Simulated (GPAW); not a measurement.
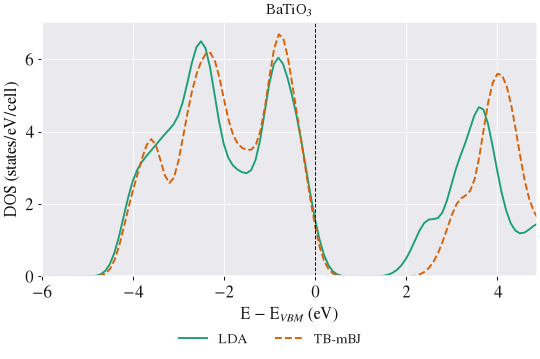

Total densities of states of BaTiO₃, space group Amm2 (No. 38), 5 atoms in the primitive cell (a = 3.99 Å, b = 4.02 Å, c = 4.02 Å, α = 89.83°, β = 90.00°, γ = 90.00°), by two methods on the same cell. The DOS curves are built from the levels of the k mesh with Gaussians 0.55 eV wide, which also blur the band edges; ripples of that width can come from the mesh. Each is counted from its own valence-band top.

How do the methods compare?

LDA gives a gap of 1.87 eV and TB-mBJ gives a gap of 2.62 eV.

Settings. LDA: PAW data sets generated in the run's folder for this functional, no spin polarisation, no spin-orbit coupling, 7×7×7 k mesh, 800 eV cutoff, Fermi-Dirac smearing of 0.05 eV (GPAW 26.7.0). TB-mBJ: GPAW PAW data sets for LDA (gpaw-data 1.2.1), no spin polarisation, no spin-orbit coupling, 6×6×6 k mesh, 800 eV cutoff, Fermi-Dirac smearing of 0.05 eV (GPAW).

Gaps are the smallest over all k points computed. TB-mBJ: the PAW data sets were made with another functional. TB-mBJ: this is a model potential built to give gaps, with no total energy. An odd mesh through Γ misses points on the zone boundary, where band edges often lie. LDA, GGA and most meta-GGA functionals understate gaps. The cell is at −7 GPa in LDA.

Wall-clock times with 5 atoms in the input: TB-mBJ single point, 2.9 min on one thread of AMD EPYC 9R45 (Zen 5); LDA single point, 4.5 min on one thread of Intel Xeon Platinum 8259CL (Skylake/Cascade Lake). Each time covers all that its run computed. The hosts were shared, so the times are rough.
